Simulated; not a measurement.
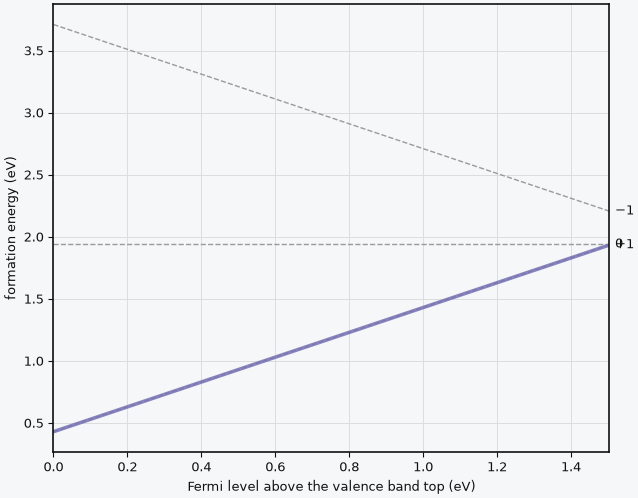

The plot gives the computed formation energy of each charge state against the Fermi level for substitution (removed Al, added Si) in AlAs. The thick line follows the lowest charge state; the axis spans the host's computed gap.

Cell as given: a = 4.050 Å, b = 4.050 Å, c = 4.050 Å, α = 60.00°, β = 60.00°, γ = 60.00°; 2 atoms.

Computed with an electronic-structure code: charge states of a point defect in a periodic supercell, each relaxed, energies over the elements' standard states with the Fermi level at the host's valence band top, point-charge and potential alignment terms added, no band filling term, levels over that top; plane waves with PAW datasets; energies extrapolated to zero smearing. Level: PBE, allowed.

host atoms in supercell 32; wave cutoff 420 eV; k mesh 2×2×2; occupations Gaussian; smearing width 0.01 eV; k shift (0.5, 0.5, 0.5) (mesh steps); start displacement 0 Å; defect kind substitution; removed element Al; added element Si; defect place (0, 0, 0) (fraction of the host cell vector); host gap 1.504 eV; static dielectric xx yy zz (11.56, 11.56, 11.56).

### At which Fermi levels does the stable charge change?

Of the charges run, +1 is the lowest at every Fermi level in the gap, so no transition level between them lies inside it.

### Which charge is stable in p-type, intrinsic and n-type conditions?

Of the charges run, the lowest is +1 at the valence band top, +1 at mid-gap and +1 at the conduction band bottom, 1.50 eV higher.

Limits of the calculation: a crossing between the sampled k points may be missed; charged cell in a neutralising background; coarse k mesh; fractional moment from partly filled bands; narrow smearing for a metal; potential alignment in doubt; small supercell; symmetry that the supercell leaves at the site kept.

The computed values:

```
charge  formation energy with the Fermi level at the valence band top (eV)
    +1                                                                0.43
     0                                                                1.94
    -1                                                                3.71
```

Wall times with 32 atoms in the input: PBE single point, 13 s on 4 threads of Arm Neoverse V1; PBE relaxation (3 runs), 33 s to 1.9 min each on 4 threads (processor not recorded). Launch command: `dft run input.yaml --threads 4 --pin off --max-ram 6144MiB --backend cpu --events-out ev --progress --plain --runs-dir out`. The times give a sense of scale, and aren't a controlled comparison. Some machines were shared, so the times are rough. The program was a development build.
